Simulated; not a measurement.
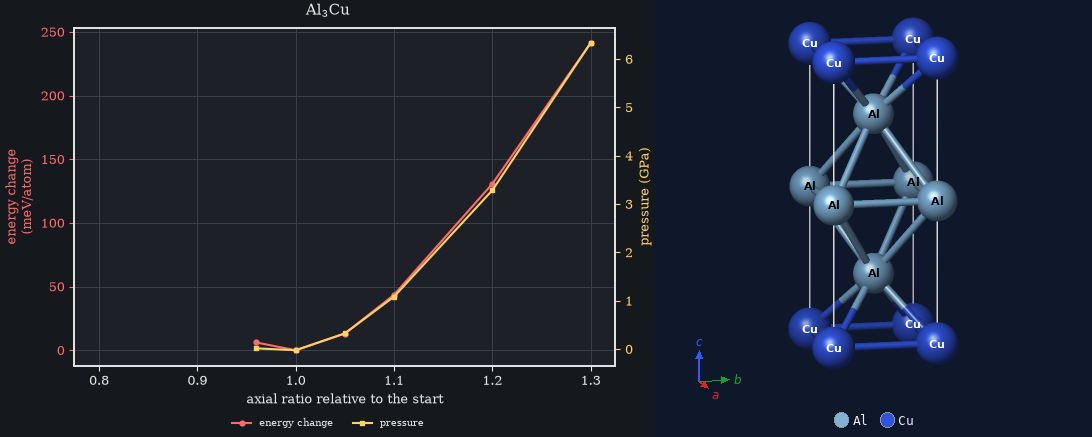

The picture above shows the energy change and pressure against relative axial ratio for Al₃Cu, space group P4/mmm (No. 123). The cell is drawn beside the plot.

Structure:
```yaml
crystal:
  lattice:
    - [2.77968, 0.00000, 0.00000]
    - [0.00000, 2.77968, 0.00000]
    - [0.00000, 0.00000, 7.60296]
  atoms:
    - { symbol: Al, position: [0.00000, 0.00000, 0.50000] }
    - { symbol: Al, position: [0.50000, 0.50000, 0.22069] }
    - { symbol: Al, position: [0.50000, 0.50000, 0.77931] }
    - { symbol: Cu, position: [0.00000, 0.00000, 0.00000] }
```

Method: deformation of a crystal at fixed volume, lengths along the axis scaled against those across it, fractional coordinates fixed, by plane-wave density functional theory with PAW datasets, free energies less that of the undisturbed cell, pressure positive in compression; scalar-relativistic. Level: PBEsol, no spin polarisation.

| setting | value |
| --- | --- |
| wave cutoff | 420 eV |
| k mesh | 18×18×8 |
| occupations | Gaussian |
| smearing width | 0.15 eV |
| k shift | (0, 0, 0) (mesh steps) |
| start | relaxed |
| path | tetragonal |
| axis direction | (0, 0, 1) (Cartesian unit vector) |

The points at relative axial ratio 0.80, 0.85 and 0.92 are left out of the plot. What values does the calculation give there?

```json
{"axial ratio relative to the start": "0.80", "energy change (meV/atom)": "88", "pressure (GPa)": "0.832"}
{"axial ratio relative to the start": "0.85", "energy change (meV/atom)": "62", "pressure (GPa)": "0.572"}
{"axial ratio relative to the start": "0.92", "energy change (meV/atom)": "23", "pressure (GPa)": "0.181"}
```

Limits of the calculation: the atomic fractions, and in a volume scan the shape, are frozen while scaling, which makes layered, chain and framework solids too stiff.

Run times: 9 of the runs behind this (PBEsol single point; inputs of 4 atoms) needed 26 to 45 s of wall time each (median 29 s), on one thread of Arm Neoverse N1. Launch command: `dft run input.yaml --threads 1 --pin off --max-ram 2560MiB --backend cpu --events-out ev --progress --plain --runs-dir out`. The hosts were shared, and the program was a development build.
